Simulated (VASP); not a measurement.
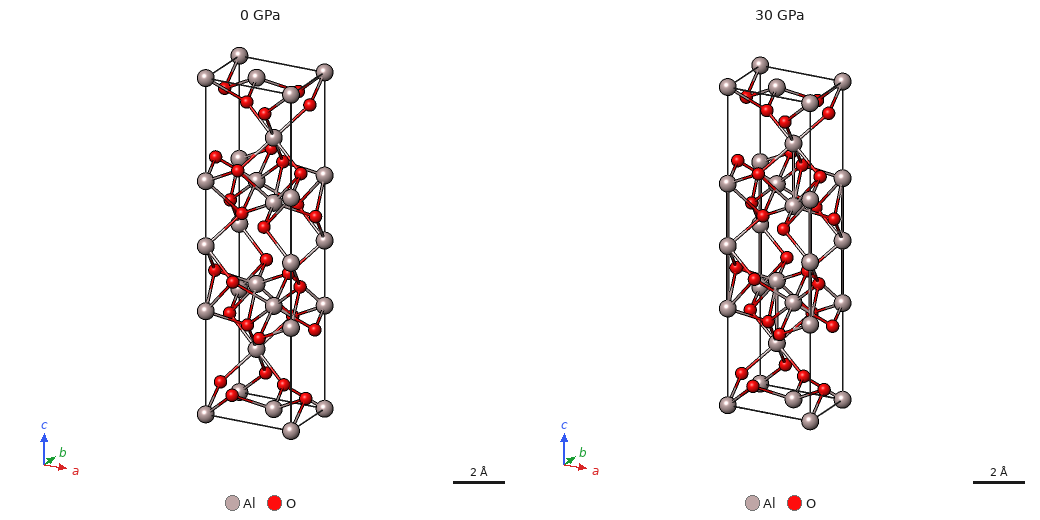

Al₂O₃, space group R-3 (No. 148), relaxed (cell and atoms) under a series of hydrostatic pressures; the conventional cell is drawn at the lowest and the highest, to one scale (sticks follow a distance rule). The start was a structure listed in the Materials Project. Other forms of this composition are known.

Alike in all runs: VASP 6.6.1; functional PBE; VASP's PAW PBE potentials, release 64 (Al, O); cutoff 600 eV; k mesh 5 × 5 × 5 on the run's cell of 10 atoms; occupations fermi-dirac, width 0.05 eV; no spin polarisation; no spin-orbit coupling.

| pressure (GPa) | volume (Å³/atom) | a (Å) | c (Å) |
| --- | --- | --- | --- |
| 0.0 | 9.194 | 4.848 | 13.553 |
| 2.0 | 9.102 | 4.834 | 13.494 |
| 5.0 | 8.963 | 4.814 | 13.398 |
| 10.0 | 8.757 | 4.783 | 13.261 |
| 20.1 | ? | ? | ? |
| 30.0 | 8.119 | 4.683 | 12.822 |

Question: Fit a third-order Birch-Murnaghan equation to the rows given and use it to fill in the volume that is left out.

Answer: The fit gives V0 = 9.20 Å³/atom, B0 = 185 GPa and B0′ = 4.2, which puts the volume at 20.1 GPa at 8.41 Å³/atom. The run gave volume 8.407 Å³/atom; a 4.729 Å; c 13.022 Å.

Question: Which axis yields most up to 30 GPa?

Answer: The c axis: a −3.4 %, c −5.4 %, against −11.7 % in volume.

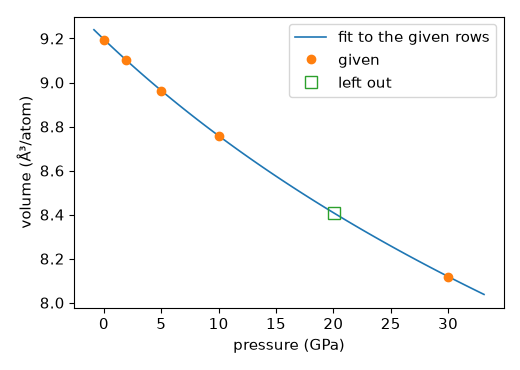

Volume against pressure, with the fit. The structure was kept in its own symmetry, so a change to another phase within this range wouldn't be seen. The gaps aren't listed, since this mesh can miss the band edges.

Cost: 6 timed runs behind this (PBE cell relaxation; inputs of 10 atoms) needed 2.9 to 6.1 min of wall time each (median 4.2 min), on one MPI rank of Intel Xeon 6975P-C (Granite Rapids). Launch command: `mpirun -np 1 vasp_std > vasp.out`. The hosts were shared with other jobs, which can slow a run.
